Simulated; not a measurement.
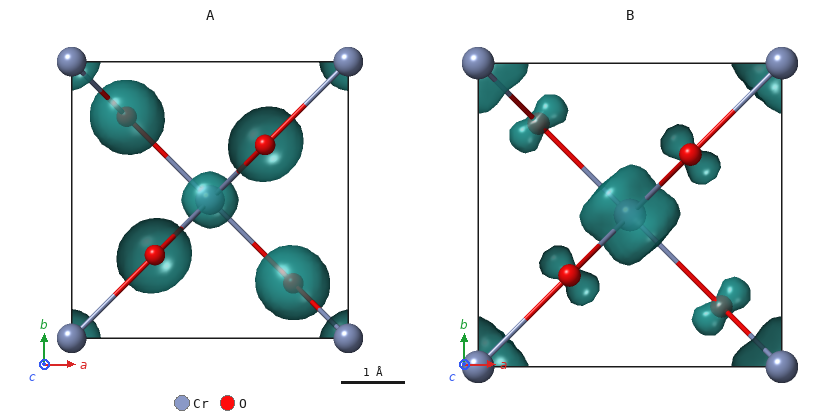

CrO$_{2}$: densities of the states in two energy windows, as isosurfaces (each at a level of its own) in the conventional cell.

Space group P4_2/mnm; the calculation finds a residual pressure of about 2 GPa at this fixed cell; spin-polarised. It comes out metallic at this level (no Hubbard term), which in such compounds can be an artefact. Net moment 4.0 μB in the 6-atom cell of the calculation; not all magnetic orders were tried.

Method: DFT PBE, scalar-relativistic, plane waves, PAW.

The plotted fields are those of the smooth pseudo-waves, so they aren't physical inside the PAW spheres.

### The windows, about the Fermi level, are −5.1 to −2.5 eV and −0.25 to +0.25 eV. Which panel shows which?

Panel A: −5.1 to −2.5 eV, the middle third of the occupied valence band, mainly O 2p (75 %) and Cr 3d (20 %).
Panel B: −0.25 to +0.25 eV, the states at the Fermi level, mainly Cr 3d (60 %) and O 2p (40 %).
The characters are Löwdin shares on a minimal set of atomic orbitals.

Run time: 21 s on 2 threads of Intel(R) Xeon(R) Processor @ 2.50GHz (Skylake/Cascade Lake), on a shared host, peak memory 0.46 GiB.
